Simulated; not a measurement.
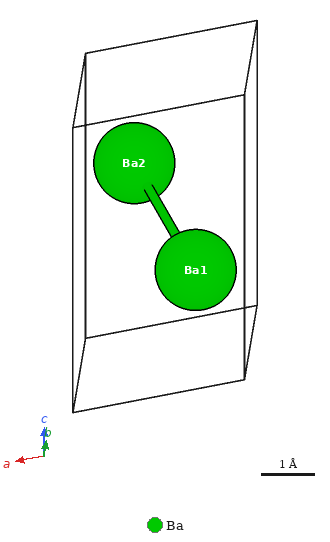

The input geometry of run 1 (ball-and-stick view of the cell of the calculation, seen at an oblique angle; atoms are numbered from 1 in the order of the input). Near neighbours in the crystal (not all of them lie inside the picture): Ba has 12 Ba at 3.59 to 3.61 Å.

**From Ba to Cd**

System: Ba (2 atoms in the cell).
Method of run 1: DFT PBE, scalar-relativistic, plane waves, PAW, no spin polarisation.
System of run 2: Cd (P6₃/mmc, 2 atoms in the cell).

On run 1: The structure was made by swapping elements on the sites of another compound; it need not be a known phase. On run 2: The structure was made by swapping elements on the sites of another compound; it need not be a known phase. It belongs to a series of runs on one base structure; here: Co -> Cd on all its sites. Text and figures count atoms from 1; the logs count them from 0 in places.

Input, run 1:
```yaml
crystal:
  lattice:
    - [3.6106052052, 0.0, 0.0]
    - [-1.8053026026, 3.1268758308, 0.0]
    - [0.0, 0.0, 5.8431895979]
  atoms:
    - { symbol: Ba, position: [0.3333333333, 0.6666666667, 0.25] }
    - { symbol: Ba, position: [0.6666666667, 0.3333333333, 0.75] }
basis:
  ecutwfc: 420
kpoints:
  mp_grid: { grid: [6, 6, 4] }
hamiltonian:
  xc: pbe
scf:
  occupations: { method: gaussian, width: 0.1 }
output:
  forces: true
  stress: true
  eigenvalues: true
```

Launched with:
```bash
dft run input.yaml --threads 1 --pin off --max-ram 2560MiB --backend cpu --events-out ev --progress --plain --runs-dir out
```

Hardware: 1 thread of Intel Xeon @ 2.70GHz, 189 GiB of memory available, shared host.

Output, shortened to warnings, some set-up lines, iterations and results (run 1):
```
Basis set: ecut = 420 eV, 1291 PW (Γ), exchange–correlation on 50×50×80 points (8 copies of the dense FFT grid, shifted against one another)
Symmetry: 24 space group operations
k-points: 21 of 144
Initial density: superposition of atomic densities (neutral atoms: chi_scale 0, normalization atom), corrected by the library's trained network
[...]
SCF iter   1: F=—  HF=-11897.573058 eV  |F-HF|=—  |Δ(HF+E_count)|=         —  Δρ=2.77e-3  dr2=4.12e-3  ethr=1.77e-3  ⟨swp⟩=7.1  Hψ=1872  notcnv=0
SCF iter   2: F=—  HF=-11897.572649 eV  |F-HF|=—  |Δ(HF+E_count)|=   4.10e-4  Δρ=1.38e-3  dr2=9.88e-4  ethr=2.06e-5  ⟨swp⟩=2.0  Hψ=564  notcnv=0
SCF iter   3: F=—  HF=-11897.573056 eV  |F-HF|=—  |Δ(HF+E_count)|=   4.08e-4  Δρ=3.78e-4  dr2=1.04e-4  ethr=4.94e-6  ⟨swp⟩=2.3  Hψ=476  notcnv=0
SCF iter   4: F=—  HF=-11897.573040 eV  |F-HF|=—  |Δ(HF+E_count)|=   1.59e-5  Δρ=1.09e-4  dr2=1.06e-5  ethr=5.21e-7  ⟨swp⟩=2.4  Hψ=507  notcnv=0
SCF iter   5: F=—  HF=-11897.573034 eV  |F-HF|=—  |Δ(HF+E_count)|=   6.47e-6  Δρ=8.94e-6  dr2=3.58e-8  ethr=5.31e-8  ⟨swp⟩=2.0  Hψ=462  notcnv=0
SCF iter   6: F=-11897.573034 eV  HF=-11897.573034 eV  |F-HF|=9.11e-10  |Δ(HF+E_count)|=   1.87e-8  Δρ=1.22e-6  dr2=1.19e-9  ethr=1.79e-10  ⟨swp⟩=3.3  Hψ=1161  notcnv=0
SCF 1 converged in 6 iterations: F = -11897.573034 eV  dr2 = 1.19e-9
SCF converged after 6 iterations
Free energy (F): -11897.573034 eV
Harris-Foulkes:  -11897.573034 eV  (|F-HF|=9.11e-10)
Internal energy: -11897.568541 eV  (E = F + TS)
E sigma→0 (E₀):  -11897.570788 eV
Entropy (-TS):   -0.004493 eV (-2.246 meV/atom)
Fermi energy:    12.572196 eV
--- Per-component energies (eV) ---
  E_band       = -25.095109
  E_kinetic    = 346.493107
  E_local      = -404.281957  (includes V_loc(G=0)·N_el)
  E_nonlocal   = 117.074167
  E_hartree    = 132.219121
  E_xc         = -339.432465
  E_vxc        = -276.389872  (∫ρ·V_xc dr)
  E_paw        = -10452.867439  (= ΣΔE_a)
  E_vpaw       = -72.429499  (= ΣTr[D̂ρ^β])
  E_aug_tail   = -0.000004  (compensation charges beyond the density's cutoff)
  E_ewald      = -1296.773073
  E_smearing   = -0.004493  (= −TS)
  E_closure    = 0.000000  (closes the sum)
  Σ components = -11897.573034   (vs F -11897.573034, Δ=0.00e0)
--- Forces (eV/Å), atoms counted from 1 ---
  atom   1  Ba     0.00000000    -0.00000000     0.00000000
  atom   2  Ba     0.00000000     0.00000000     0.00000000
  max |Σ_I F_I| component: 4.63e-18 eV/Å
--- Stress (GPa, compression-positive) ---
       13.170509       0.000000       0.000000
       -0.000000      13.170509       0.000000
        0.000000       0.000000       9.041069
  P = ⅓ Tr σ = 11.7940 GPa (117.940 kbar)
```

For run 2 the input was changed thus:
```diff
-    - [3.6106052052, 0.0, 0.0]
-    - [-1.8053026026, 3.1268758308, 0.0]
-    - [0.0, 0.0, 5.8431895979]
+    - [2.727221263, 0.0, 0.0]
+    - [-1.3636106315, 2.3618428955, 0.0]
+    - [0.0, 0.0, 4.413573351]
-    - { symbol: Ba, position: [0.3333333333, 0.6666666667, 0.25] }
-    - { symbol: Ba, position: [0.6666666667, 0.3333333333, 0.75] }
+    - { symbol: Cd, position: [0.3333333333, 0.6666666667, 0.25] }
+    - { symbol: Cd, position: [0.6666666667, 0.3333333333, 0.75] }
```

Predict how the results change.

The total energies belong to different systems, so their difference says nothing on which is more stable or more accurate. The pressure goes from 11.79 to 76.15 GPa. The volume per atom goes from 32.98 to 14.21 Å³. The number of SCF iterations is the same. The plane waves at Γ go from 1291 to 549.

Output, shortened to warnings, some set-up lines, iterations and results (run 2):
```
Basis set: ecut = 420 eV, 549 PW (Γ), exchange–correlation on 40×40×60 points (8 copies of the dense FFT grid, shifted against one another)
Symmetry: 24 space group operations
k-points: 21 of 144
Initial density: superposition of atomic densities (neutral atoms: chi_scale 0, normalization atom), corrected by the library's trained network
[...]
SCF iter   1: F=—  HF=-16506.374703 eV  |F-HF|=—  |Δ(HF+E_count)|=         —  Δρ=2.16e-3  dr2=7.67e-4  ethr=1.77e-3  ⟨swp⟩=5.0  Hψ=1855  notcnv=0
SCF iter   2: F=—  HF=-16506.374612 eV  |F-HF|=—  |Δ(HF+E_count)|=   9.05e-5  Δρ=1.08e-3  dr2=1.39e-4  ethr=1.92e-6  ⟨swp⟩=2.1  Hψ=862  notcnv=0
SCF iter   3: F=—  HF=-16506.374574 eV  |F-HF|=—  |Δ(HF+E_count)|=   3.80e-5  Δρ=3.36e-4  dr2=2.14e-5  ethr=3.48e-7  ⟨swp⟩=2.1  Hψ=794  notcnv=0
SCF iter   4: F=—  HF=-16506.374585 eV  |F-HF|=—  |Δ(HF+E_count)|=   1.08e-5  Δρ=7.38e-5  dr2=4.67e-7  ethr=5.36e-8  ⟨swp⟩=2.2  Hψ=830  notcnv=0
SCF iter   5: F=-16506.374585 eV  HF=-16506.374585 eV  |F-HF|=4.99e-9  |Δ(HF+E_count)|=   2.41e-7  Δρ=6.55e-6  dr2=7.32e-9  ethr=1.17e-9  ⟨swp⟩=2.1  Hψ=749  notcnv=0
SCF iter   6: F=-16506.374585 eV  HF=-16506.374585 eV  |F-HF|=7.28e-12  |Δ(HF+E_count)|=   1.44e-9  Δρ=4.79e-7  dr2=1.56e-11  ethr=1.83e-11  ⟨swp⟩=2.0  Hψ=1425  notcnv=0
SCF 1 converged in 6 iterations: F = -16506.374585 eV  dr2 = 1.56e-11
SCF converged after 6 iterations
Free energy (F): -16506.374585 eV
Harris-Foulkes:  -16506.374585 eV  (|F-HF|=7.28e-12)
Internal energy: -16506.369998 eV  (E = F + TS)
E sigma→0 (E₀):  -16506.372292 eV
Entropy (-TS):   -0.004587 eV (-2.294 meV/atom)
Fermi energy:    24.858257 eV
--- Per-component energies (eV) ---
  E_band       = -445.473850
  E_kinetic    = 1023.190596
  E_local      = -4398.509920  (includes V_loc(G=0)·N_el)
  E_nonlocal   = 63.137295
  E_hartree    = 2196.067518
  E_xc         = -361.734883
  E_vxc        = -454.722096  (∫ρ·V_xc dr)
  E_paw        = -8161.258826  (= ΣΔE_a)
  E_vpaw       = -1070.704965  (= ΣTr[D̂ρ^β])
  E_aug_tail   = 0.000029  (compensation charges beyond the density's cutoff)
  E_ewald      = -6867.261809
  E_smearing   = -0.004587  (= −TS)
  E_closure    = -0.000000  (closes the sum)
  Σ components = -16506.374585   (vs F -16506.374585, Δ=0.00e0)
--- Forces (eV/Å), atoms counted from 1 ---
  atom   1  Cd    -0.00000000     0.00000000     0.00000000
  atom   2  Cd    -0.00000000    -0.00000000     0.00000000
  max |Σ_I F_I| component: 1.11e-16 eV/Å
--- Stress (GPa, compression-positive) ---
       77.705996      -0.000000       0.000000
        0.000000      77.705996       0.000000
        0.000000       0.000000      73.033286
  P = ⅓ Tr σ = 76.1484 GPa (761.484 kbar)
```

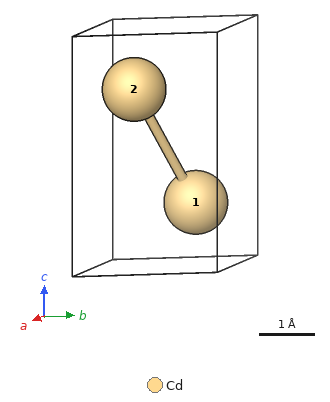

The input structure of run 2 (ball-and-stick view of the cell of the calculation, seen slightly off an axis; atoms are numbered from 1 in the order of the input).

The two runs side by side:

```tsv
quantity	run 1	run 2
outcome	converged	converged
free energy per atom (eV)	−5948.7865	−8253.1873
energy per atom, smearing taken to zero (eV)	−5948.7854	−8253.1861
gap on the mesh (eV)	0.00	0.00
pressure (GPa)	11.79	76.15
volume per atom (Å³)	32.98	14.21
largest force (eV/Å)	0.000	0.000
SCF iterations	6	6
irreducible k-points	21	21
plane waves at Γ	1291	549
wall time (shared host)	1.6 s	0.8 s
```

For run 1: The cell is under a pressure of 11.8 GPa at this level, so it is not at its volume of zero pressure. For run 2: The cell is under a pressure of 76 GPa at this level, so it is not at its volume of zero pressure.
